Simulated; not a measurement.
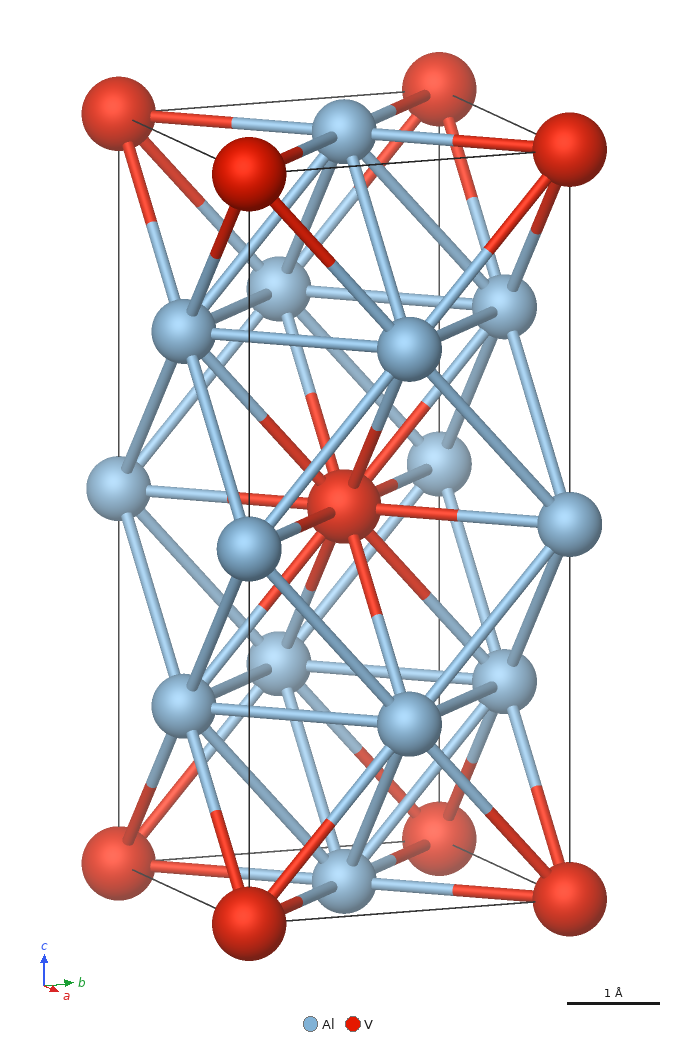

We look at a ball-and-stick model of the crystal slightly off an axis. Thin lines show the conventional unit cell, with boundary atoms drawn in all their periodic places.

Counted as bonded: Al–Al up to 2.95 Å, Al–V up to 3.05 Å (cut-off distances).

Find the formula by counting the atoms in the cell.

Answer. Al3V. The cell holds 6 Al, 2 V, counting shared atoms by their share.

Lattice type?

Answer. Body-centred tetragonal.

State the space group and its number.

Answer. I4/mmm (No. 139), with Al on 2b, Al on 4d and V on 2a.

What lies around V?

Answer. Twelve Al in a cuboctahedral arrangement at about 2.7 to 2.8 Å.

How do the bonded atoms link up through the crystal?

Answer. The bonds build a three-dimensional framework.

The initial geometry was a structure listed in the Materials Project. The structure drawn was relaxed with the program, DFT PBE, scalar-relativistic, plane waves, PAW.

Time and hardware: the PBE cell relaxation behind this (4 atoms in its input) took 81 s on one thread of Arm Neoverse V2, with a peak memory of 0.66 GiB. The host was shared, so the time is rough. The program was a development build.
